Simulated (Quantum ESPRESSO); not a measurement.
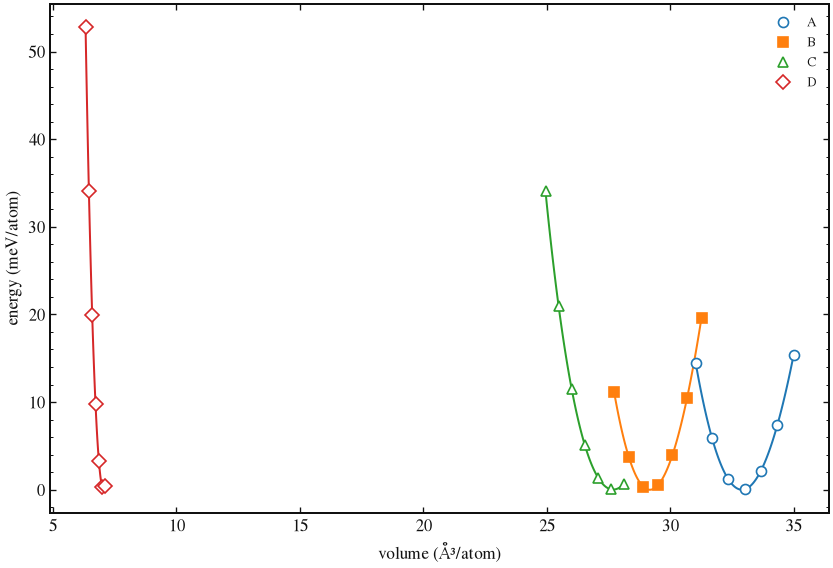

Plotted: energy against volume, with one curve for each element, for In, Lu, N and Y (all in space group P6_3/mmc (No. 194)). The labels are replaced by letters.

Computed with Quantum ESPRESSO 7.5: plane-wave DFT, no spin polarisation; energies at scaled volumes of the given cell, shape and fractions fixed, counted from the fit's minimum, third-order Birch-Murnaghan fit. Level: PBE.

- occupations: Fermi–Dirac
- smearing width: 0.05 eV
- potentials: SSSP 1.3 efficiency PBE

Question: Which letter stands for which compound?

Answer: A: Y; B: Lu; C: In; D: N.

Keep in mind: the atomic fractions, and in a volume scan the shape, are frozen while scaling, which makes layered, chain and framework solids too stiff.

Run times: 4 timed runs behind this (PBE equation of state; inputs of 2 atoms) needed 36 s to 11 min of wall time each, on one thread of various Arm Neoverse and Intel Xeon processors. The hosts were shared with other jobs, which can slow a run.
